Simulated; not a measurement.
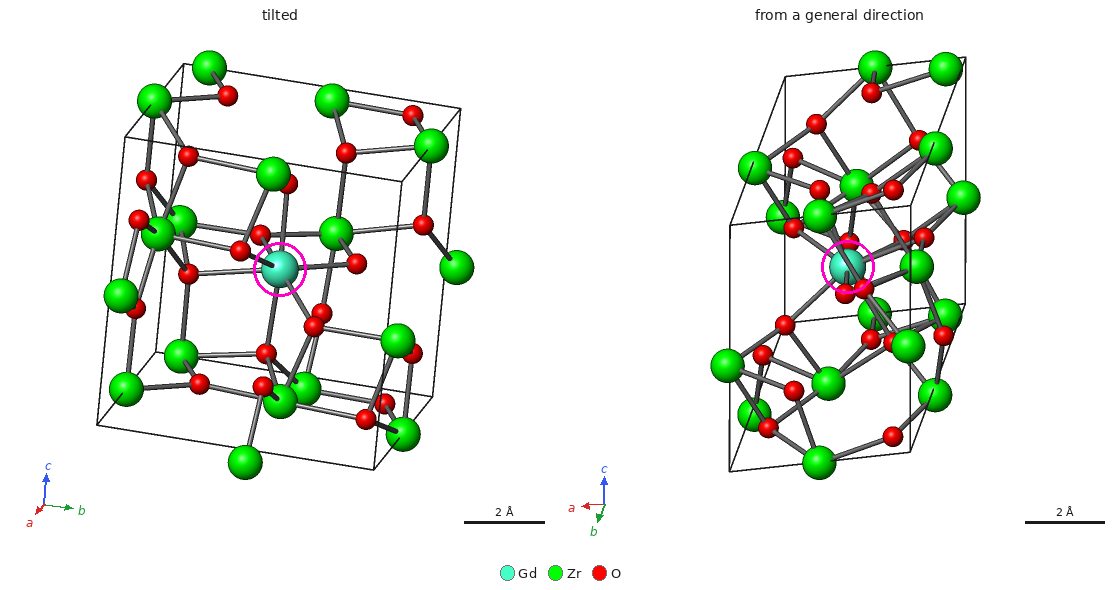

Drawn in the ball-and-stick manner and seen slightly off an axis and from a general direction. The outline marks the supercell. The host is ZrO2, in a cell of 24 sites, and the cell is neutral. A ring marks the defect's site.

Q: What defect is present?

A: Gadolinium on a zirconium site (a substitutional impurity). It is bonded to seven O at about 2.2 to 2.4 Å. Not all metal-metal contacts are counted.

The atoms were relaxed in the host's cell with DFT PBE, scalar-relativistic, plane waves, PAW.

The PBE relaxation behind this (24 atoms in its input) took 55 s on 8 threads of Arm Neoverse V2, with a peak memory of 1.6 GiB. The machine was shared with other jobs. The program was a development build.
